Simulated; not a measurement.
## Run report: Pt₃H, geometry relaxation (part 2 of 2)

Pt₃H (slab, 4 atoms in the cell); DFT PBEsol, scalar-relativistic, plane waves, PAW, no spin polarisation; cutoff 420 eV, 12×12×1 k-mesh, Gaussian smearing of 0.1 eV. The structure derives from an entry of the Crystallography Open Database. The input holds or restrains some coordinates.

Geometry of the input (Å; fractional positions):
```
2.7705  0.0000  0.0000
-1.3852  2.3993  0.0000
0.0000  0.0000  20.0518
Pt 0.6667  0.3333  0.1995
Pt 0.3333  0.6667  0.3130
Pt 0.0000  0.0000  0.4265
H  0.3333  0.6667  0.4455
```

What the program printed, continued:
```
SCF iter   1: F=—  HF=-37166.091591 eV  |F-HF|=—  |Δ(HF+E_count)|=         —  Δρ=6.66e-4  dr2=2.07e-3  ethr=6.34e-5  p=0.025 e·Å  D=3.44e-2 V/Å  ΔV_dip=-0.69 eV  dr2_dipole=5.24e-4  V_vac-E_F(+/−)=5.18/5.87 eV  ⟨swp⟩=2.1  Hψ=1312  notcnv=0  defer=11
efield: sawtooth ramp at fractional position 0.8025 (handed on by an earlier solve), width 0.0400; the density the first Hamiltonian is built on has a dipole p = 0.025 e·Å; the dipole correction subtracts the counter field D = 3.44e-2 V/Å, which shifts the + side's vacuum level by -0.69 eV against the − side's; the planar-averaged density in the ramp window peaks in size at 8.4e-7 e/Å³
preconditioner: auto → LDOS  [metal: Δε(μ)=0.029 eV  Ē_g=7.670 eV  σ=0.100 eV  W_gap=0.16  n_scr=14 (ndim 8)  ℏωp=17.9 eV  f_vac=0.584  D(μ)=4.69/eV (n_scr^D=16)  β→1.0]
SCF iter   2: F=—  HF=-37166.091480 eV  |F-HF|=—  |Δ(HF+E_count)|=   1.11e-4  Δρ=2.14e-4  dr2=1.08e-4  ethr=3.76e-6  p=0.025 e·Å  D=3.38e-2 V/Å  ΔV_dip=-0.68 eV  dr2_dipole=1.57e-5  V_vac-E_F(+/−)=5.19/5.87 eV  ⟨swp⟩=2.0  Hψ=991  notcnv=0  defer=11
SCF iter   3: F=—  HF=-37166.091489 eV  |F-HF|=—  |Δ(HF+E_count)|=   8.83e-6  Δρ=1.62e-4  dr2=1.12e-4  ethr=1.96e-7  p=0.025 e·Å  D=3.36e-2 V/Å  ΔV_dip=-0.67 eV  dr2_dipole=1.03e-5  V_vac-E_F(+/−)=5.19/5.86 eV  ⟨swp⟩=2.9  Hψ=1189  notcnv=0  defer=11
SCF iter   4: F=—  HF=-37166.091472 eV  |F-HF|=—  |Δ(HF+E_count)|=   1.72e-5  Δρ=4.37e-5  dr2=1.09e-5  ethr=1.96e-7  p=0.025 e·Å  D=3.33e-2 V/Å  ΔV_dip=-0.67 eV  dr2_dipole=2.79e-7  V_vac-E_F(+/−)=5.20/5.87 eV  ⟨swp⟩=2.0  Hψ=910  notcnv=0  defer=11
SCF iter   5: F=—  HF=-37166.091472 eV  |F-HF|=—  |Δ(HF+E_count)|=   7.73e-8  Δρ=1.57e-5  dr2=1.15e-6  ethr=1.99e-8  p=0.025 e·Å  D=3.34e-2 V/Å  ΔV_dip=-0.67 eV  dr2_dipole=4.22e-7  V_vac-E_F(+/−)=5.20/5.87 eV  ⟨swp⟩=2.4  Hψ=949  notcnv=0  defer=11
SCF iter   6: F=-37166.091472 eV  HF=-37166.091473 eV  |F-HF|=9.51e-9  |Δ(HF+E_count)|=   4.93e-7  Δρ=5.74e-6  dr2=1.07e-7  ethr=1.96e-9  p=0.025 e·Å  D=3.34e-2 V/Å  ΔV_dip=-0.67 eV  dr2_dipole=4.91e-9  V_vac-E_F(+/−)=5.20/5.87 eV  ⟨swp⟩=10.5  Hψ=2820  notcnv=0
SCF 5 converged in 6 iterations: F = -37166.091472 eV  dr2 = 1.07e-7
relax step   5: F+E_penalty+E_count = -37166.09147250 eV  Δ(F+E_penalty+E_count) = -1.657e-3 eV  max|allowed force component| = 1.980e-3 eV/Å  Δτ_max = 0.0254 Å  (6 SCF iters, dr2 threshold 1.08e-6 eV, accepted)
iter 1 solved again at ethr=1.95e-10 eV; its pass at ethr=3.10e-3 eV (dr2=1.07e-7 eV) is discarded
SCF iter   1: F=—  HF=-37166.091472 eV  |F-HF|=—  |Δ(HF+E_count)|=         —  Δρ=5.74e-6  dr2=1.07e-7  ethr=1.95e-10  p=0.025 e·Å  D=3.34e-2 V/Å  ΔV_dip=-0.67 eV  dr2_dipole=4.86e-9  V_vac-E_F(+/−)=5.20/5.87 eV  ⟨swp⟩=1.2  Hψ=1713  notcnv=0
efield: sawtooth ramp at fractional position 0.8025 (handed on by an earlier solve), width 0.0400; the density the first Hamiltonian is built on has a dipole p = 0.025 e·Å; the dipole correction subtracts the counter field D = 3.34e-2 V/Å, which shifts the + side's vacuum level by -0.67 eV against the − side's; the planar-averaged density in the ramp window peaks in size at 4.8e-7 e/Å³
preconditioner: auto → LDOS  [metal: Δε(μ)=0.030 eV  Ē_g=7.670 eV  σ=0.100 eV  W_gap=0.17  n_scr=14 (ndim 8)  ℏωp=17.9 eV  f_vac=0.584  D(μ)=4.70/eV (n_scr^D=16)  β→1.0]
SCF iter   2: F=-37166.091473 eV  HF=-37166.091473 eV  |F-HF|=6.19e-8  |Δ(HF+E_count)|=   4.01e-7  Δρ=3.43e-6  dr2=7.24e-8  ethr=1.82e-10  p=0.025 e·Å  D=3.34e-2 V/Å  ΔV_dip=-0.67 eV  dr2_dipole=1.13e-8  V_vac-E_F(+/−)=5.20/5.87 eV  ⟨swp⟩=4.4  Hψ=2621  notcnv=0
SCF 6 converged in 2 iterations: F = -37166.091473 eV  dr2 = 7.24e-8
relax step   6: F+E_penalty+E_count = -37166.09147252 eV  Δ(F+E_penalty+E_count) = -2.005e-8 eV  max|allowed force component| = 2.021e-3 eV/Å  Δτ_max = 0.0000 Å  (2 SCF iters, accepted)
```

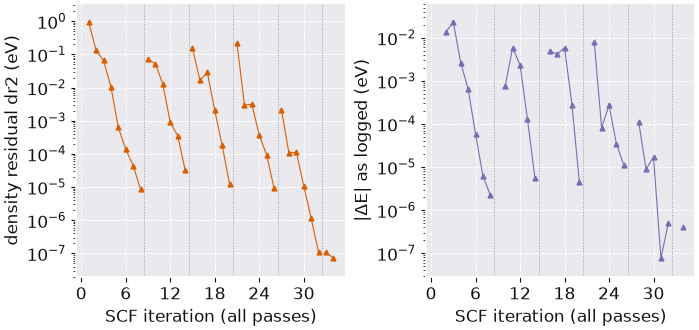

**Figure 1.** Convergence of the self-consistent field: density residual dr2 and size of the energy change against the SCF iteration. The dotted lines part the SCF passes of the relaxation: geometry steps, rejected trials and re-solves on a re-selected basis. The 6 passes take 2 to 8 iterations each, 34 in all.

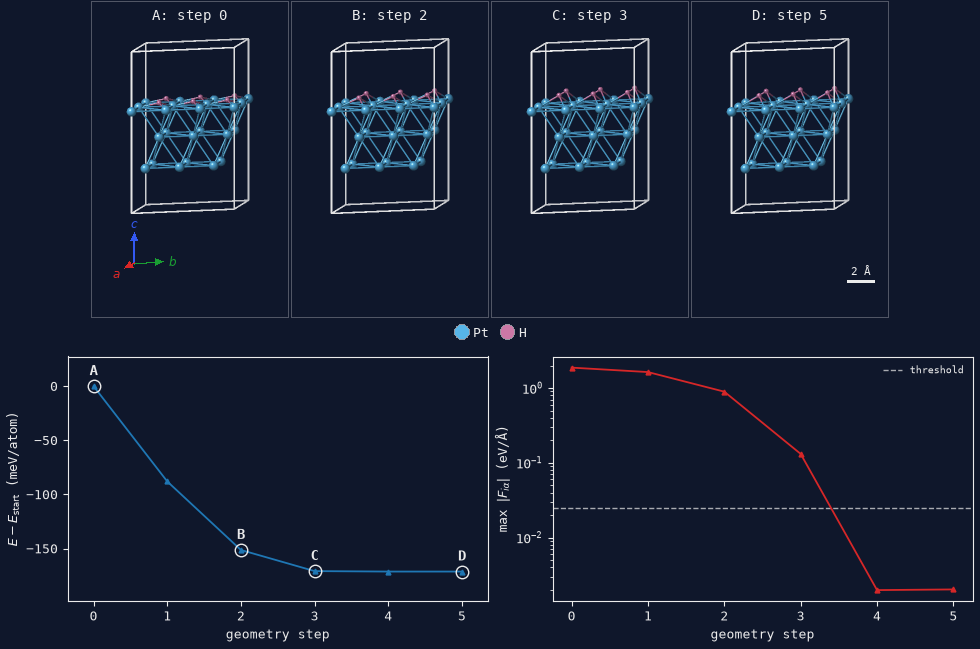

**Figure 2.** Frames of the restrained relaxation (ball-and-stick view of the 2 × 3 repeat of the cell, with the vacuum cut short, seen slightly off an axis) above the curves, on which the letters mark them (the first geometry is step 0 here and step 1 in the log).

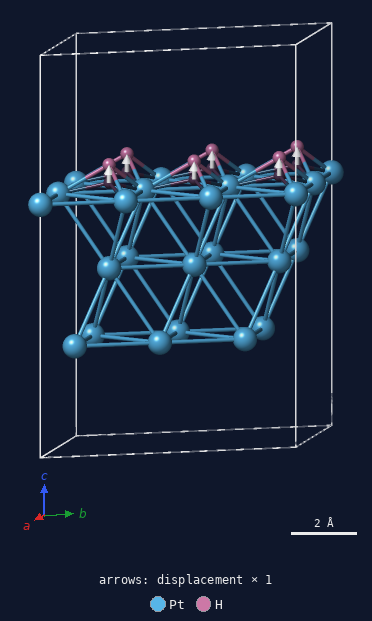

**Figure 3.** Start (faint) and end (solid) with the displacements as white arrows, at true length (ball-and-stick view of the 2 × 3 repeat of the cell, with the vacuum cut short, seen slightly off an axis). The atom that moves furthest is H4 (0.56 Å). Pt stays in place. The cell doesn't change. Among the contacts that change: Pt3–H4 1.644 → 1.858 Å. Among the angles that change: Pt3–H4–Pt3 114.8° → 96.4°. Over 5 geometry steps the energy falls by 171 meV per atom. Largest force component left free by the constraints: 1.9 eV/Å at the start, 0.002 eV/Å at the end. (Atoms are counted from 1 in the order of the input.)

```
SCF converged after 2 iterations
Free energy (F): -37166.091473 eV
Harris-Foulkes:  -37166.091473 eV  (|F-HF|=6.19e-8)
Internal energy: -37166.067957 eV  (E = F + TS)
E sigma→0 (E₀):  -37166.079715 eV
Entropy (-TS):   -0.023516 eV (-5.879 meV/atom)
Fermi energy:    4.381560 eV
Dipole field:    D = 0.033241 V/Å  (p = 0.024485 e·Å, saw-weighted, corrected)
Work function:   Φ+ = 5.1967 eV   Φ− = 5.8632 eV
Levels:          The Fermi level and band energies are counted from a zero that moves with the ramp; work functions are not
--- Per-component energies (eV) ---
  E_band       = -1401.413569
  E_kinetic    = 1925.058641
  E_local      = -65638.177452  (includes V_loc(G=0)·N_el)
  E_nonlocal   = 611.048776
  E_hartree    = 31745.330089
  E_xc         = -788.044114
  E_vxc        = -916.294351  (∫ρ·V_xc dr)
  E_paw        = -27949.721506  (= ΣΔE_a)
  E_vpaw       = -873.926229  (= ΣTr[D̂ρ^β])
  E_aug_tail   = -0.000466  (compensation charges beyond the density's cutoff)
  E_efield     = 0.000407  (sawtooth field / dipole correction)
  E_vefield    = 0.241901  (∫n·V_field dr)
  E_ewald      = 22927.576724
  E_core_change = 0.860944  (= ΣΔE_core)
  E_smearing   = -0.023516  (= −TS)
  E_closure    = -0.000000  (closes the sum)
  Σ components = -37166.091473   (vs F -37166.091473, Δ=0.00e0)
--- Forces (eV/Å), atoms counted from 1 ---
  atom   1  Pt     0.00000000     0.00000000    -0.11112918
  atom   2  Pt    -0.00000000     0.00000000    -0.37837397
  atom   3  Pt     0.00000000    -0.00000000     0.48745859
  atom   4  H      0.00000000     0.00000000     0.00202058
  max |Σ_I F_I| component: 2.40e-5 eV/Å
--- Band table (eV; the first three rows and the last of 19) ---
  k-point 0: bands = ["-94.1291", "-94.0299", "-93.6067", "-48.3077", "-48.2515", "-48.2515", "-48.0709", "-48.0516", "-48.0516", "-47.7101", "-47.7101", "-47.5372", "-5.9834", "-4.2831", "-2.7588", "0.3759", "0.4937", "0.5100", "0.5100", "0.8779", "0.8779", "1.3287", "1.3287", "1.5340", "2.7512", "2.7512", "3.3816", "3.3816", "4.2955", "4.2955", "4.5053", "9.1887", "10.1095"]
  k-point 1: bands = ["-94.1276", "-94.0285", "-93.6052", "-48.3059", "-48.2732", "-48.2579", "-48.0876", "-48.0591", "-48.0577", "-47.7343", "-47.7161", "-47.5349", "-5.7453", "-4.0550", "-2.5222", "0.1223", "0.3674", "0.4472", "0.6945", "0.8479", "1.0417", "1.2246", "1.3756", "1.4910", "2.6598", "2.7010", "3.2987", "3.3783", "3.8791", "4.3037", "5.6356", "9.3692", "10.2940"]
  k-point 2: bands = ["-94.1232", "-94.0244", "-93.6011", "-48.3562", "-48.2771", "-48.2754", "-48.1516", "-48.0742", "-48.0608", "-47.7995", "-47.7325", "-47.5288", "-5.0867", "-3.4520", "-1.9212", "-0.3835", "-0.0541", "0.2237", "0.7221", "1.0489", "1.2093", "1.3588", "1.4598", "1.9123", "2.3416", "2.5641", "3.0355", "3.3487", "4.3187", "4.5672", "6.9881", "9.8996", "10.8308"]
  k-point 18: bands = ["-94.1024", "-94.0051", "-93.5814", "-48.5326", "-48.5165", "-48.3309", "-48.3094", "-48.1575", "-48.0824", "-47.9627", "-47.9454", "-47.5008", "-2.5390", "-1.0032", "-0.9598", "-0.7248", "-0.1713", "-0.1327", "0.6146", "0.6589", "1.4246", "1.5141", "2.3262", "2.6862", "3.5903", "4.0030", "4.0916", "7.5663", "8.6078", "9.5177", "10.0051", "11.1794", "11.2629"]
--- Relaxed structure (6 steps of the walk, 6 accepted, 0 SCFs on fresh bases) ---
  F+E_penalty+E_count = -37166.09147252 eV   max|allowed force component| = 2.021e-3 eV/Å
  atoms:
    - { symbol: Pt, position: [0.6666666666666667, 0.33333333333333326, 0.1994836381] }
    - { symbol: Pt, position: [0.3333333333333333, 0.6666666666666666, 0.3129860846] }
    - { symbol: Pt, position: [-1.8503717076008884e-17, -3.238150488543892e-17, 0.4264845406] }
    - { symbol: H, position: [0.3333333333333333, 0.6666666666666666, 0.47363790388851784] }
```

Trajectory as extended XYZ (Å, eV, eV/Å), 6 frames, from step=1 to step=6:
```
4
Lattice="2.7705 0.0000 0.0000 -1.3852 2.3993 0.0000 0.0000 0.0000 20.0518" Properties=species:S:1:pos:R:3:forces:R:3 step=1 energy=-37165.40661
Pt    1.3852    0.7998    4.0000    0.0000   0.0000  -0.0803
Pt    0.0000    1.5995    6.2759    0.0000   0.0000  -0.8356
Pt    0.0000    0.0000    8.5518    0.0000   0.0000  -0.9608
H     0.0000    1.5995    8.9327    0.0000   0.0000   1.8766
4
Lattice="2.7705 0.0000 0.0000 -1.3852 2.3993 0.0000 0.0000 0.0000 20.0518" Properties=species:S:1:pos:R:3:forces:R:3 step=2 energy=-37165.75856
Pt    1.3852    0.7998    4.0000    0.0000   0.0000  -0.0914
Pt    0.0000    1.5995    6.2759    0.0000   0.0000  -0.6660
Pt    0.0000    0.0000    8.5518    0.0000   0.0000  -0.8787
H     0.0000    1.5995    9.1277    0.0000   0.0000   1.6366
4
Lattice="2.7705 0.0000 0.0000 -1.3852 2.3993 0.0000 0.0000 0.0000 20.0518" Properties=species:S:1:pos:R:3:forces:R:3 step=3 energy=-37166.01183
Pt    1.3852    0.7998    4.0000    0.0000   0.0000  -0.1019
Pt    0.0000    1.5995    6.2759    0.0000   0.0000  -0.5092
Pt    0.0000    0.0000    8.5518    0.0000   0.0000  -0.2829
H     0.0000    1.5995    9.3227    0.0000   0.0000   0.8942
4
Lattice="2.7705 0.0000 0.0000 -1.3852 2.3993 0.0000 0.0000 0.0000 20.0518" Properties=species:S:1:pos:R:3:forces:R:3 step=4 energy=-37166.08982
Pt    1.3852    0.7998    4.0000    0.0000   0.0000  -0.1113
Pt    0.0000    1.5995    6.2759    0.0000   0.0000  -0.3607
Pt    0.0000    0.0000    8.5518    0.0000   0.0000   0.6039
H     0.0000    1.5995    9.5227    0.0000   0.0000  -0.1314
4
Lattice="2.7705 0.0000 0.0000 -1.3852 2.3993 0.0000 0.0000 0.0000 20.0518" Properties=species:S:1:pos:R:3:forces:R:3 step=5 energy=-37166.09147
Pt    1.3852    0.7998    4.0000    0.0000   0.0000  -0.1110
Pt    0.0000    1.5995    6.2759    0.0000   0.0000  -0.3784
Pt    0.0000    0.0000    8.5518    0.0000   0.0000   0.4874
H     0.0000    1.5995    9.4973    0.0000   0.0000   0.0020
4
Lattice="2.7705 0.0000 0.0000 -1.3852 2.3993 0.0000 0.0000 0.0000 20.0518" Properties=species:S:1:pos:R:3:forces:R:3 step=6 energy=-37166.09147
Pt    1.3852    0.7998    4.0000    0.0000   0.0000  -0.1111
Pt    0.0000    1.5995    6.2759    0.0000   0.0000  -0.3784
Pt    0.0000    0.0000    8.5518    0.0000   0.0000   0.4875
H     0.0000    1.5995    9.4973    0.0000   0.0000   0.0020
```

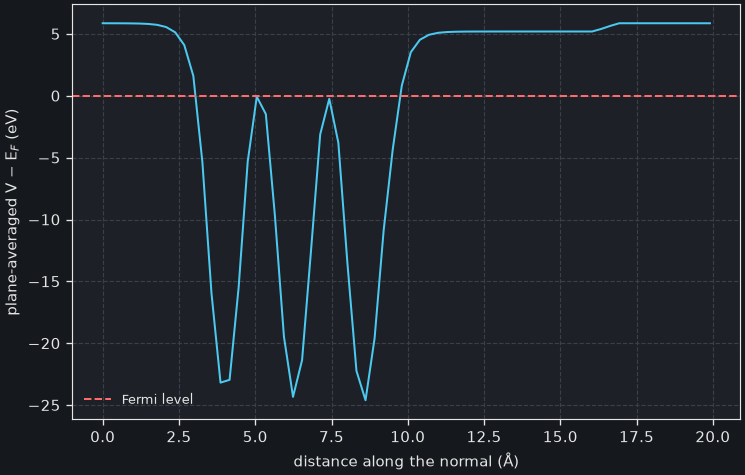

**Figure 4.** Plane average of the electrostatic potential energy of an electron across the cell, from the Fermi level. The vacuum level lies 5.20 eV above the Fermi level on the upper side and 5.86 eV on the lower.

Summary:

| quantity | value |
| --- | --- |
| outcome | converged under the restraints of the input |
| electrons treated | 55 |
| free energy | −37166.0915 eV |
| work function, top face | 5.20 eV |
| work function, bottom face | 5.86 eV |
| Fermi energy | 4.382 eV |
| gap on the k-point mesh | none (metallic) |
| final volume | 133.29 Å³ |
| work function (upper face) | 5.20 eV |
| largest force (length of the vector) at the end, held atoms and coordinates included | 0.487 eV/Å |
| hardware | 1 thread of Arm Neoverse V2, 24 GiB of memory available, shared host |
| wall time | 40 s |
| peak memory | 0.36 GiB |

Remarks:

Spin–orbit coupling is left out, which matters for Pt.
